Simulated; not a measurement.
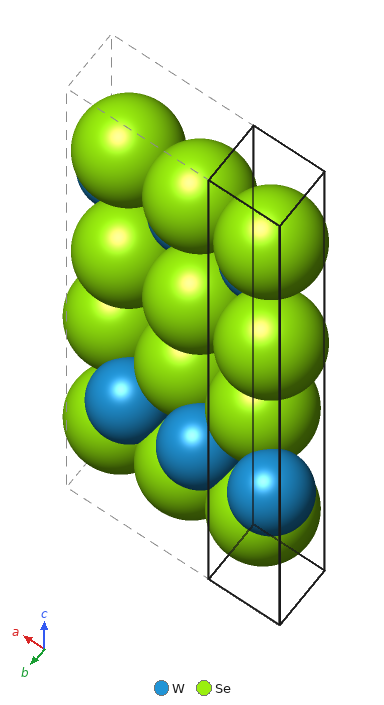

Shown here is a space-filling view of the crystal, taken from a general direction. Shown are 3×1×1 repeats of the unit cell, one of them outlined in solid lines.

WSe2, a = 3.30 Å, b = 3.34 Å, c = 13.15 Å, α = 90.00°, β = 90.00°, γ = 119.60°.

Calculation details: unnamed code, DFT, HSE06, plane waves, PAW; a kinetic-energy cutoff of 420 eV, the zone sampled with 6×6×2 points, no spin polarisation.

> What does the calculation say: metal or gapped?

A semiconductor at this level, with a gap of 1.49 eV, indirect; the smallest direct gap is 1.84 eV.

> How far is the cell from zero pressure?

The computed pressure is -2.2 GPa (stretched: it would shrink). The stress isn't hydrostatic: its largest component is 4.3 GPa in size.

The structure was taken from a structure listed in the Materials Project. The cell was then strained or its atoms displaced on purpose. It was run through an electronic-structure code as a DFT input.

Timing: the HSE06 single point behind this (6 atoms in its input) needed 2.3 min on 4 threads of Arm Neoverse V2, with a peak memory of 3.5 GiB. The host was shared, so the time is rough. The program was a development build.
